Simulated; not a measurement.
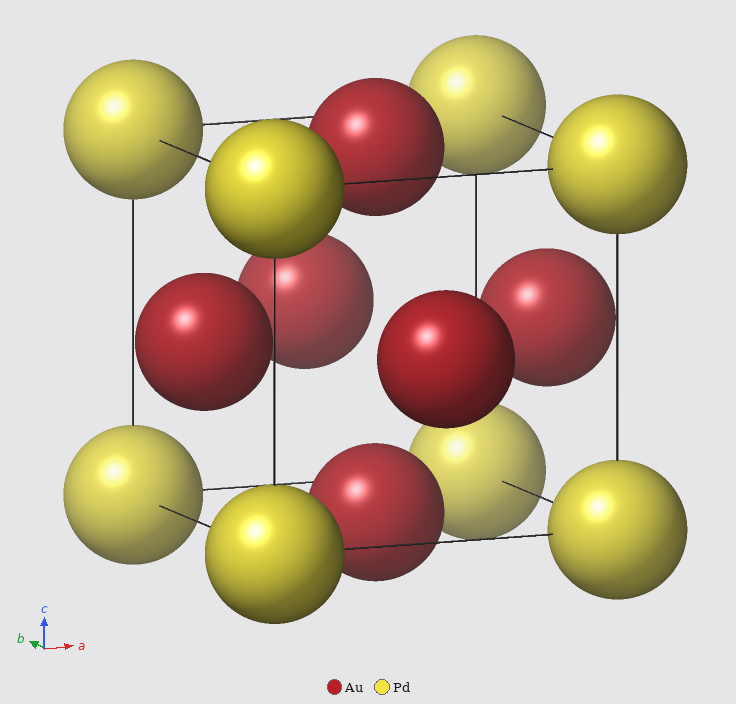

A spheres-only rendering, viewed slightly off an axis. The conventional unit cell is outlined; an atom on or near a face, edge or corner is repeated at each equivalent position.

> Count the atoms and give the formula.

PdAu₃. The cell holds 1 Pd, 3 Au, counting shared atoms by their share.

> Identify the Bravais lattice.

Primitive cubic.

> What space-group symmetry does the structure have?

Pm-3m (No. 221), with Au on 3c and Pd on 1a.

> Which prototype does it follow?

Cu₃Au (L1₂) type.

Origin of the cell: a structure listed in the Materials Project. Earlier steps of the study, as a rule a relaxation of our own, may have changed the cell and positions, so they can lie some per cent off the listed ones. It went into a calculation with the program.

Timing: the r2SCAN single point behind this (4 atoms in its input) took 5.8 s of wall time on 4 threads of Arm Neoverse V1, with a peak memory of 0.53 GiB. The host was shared, so the time is rough. The program was a development build.
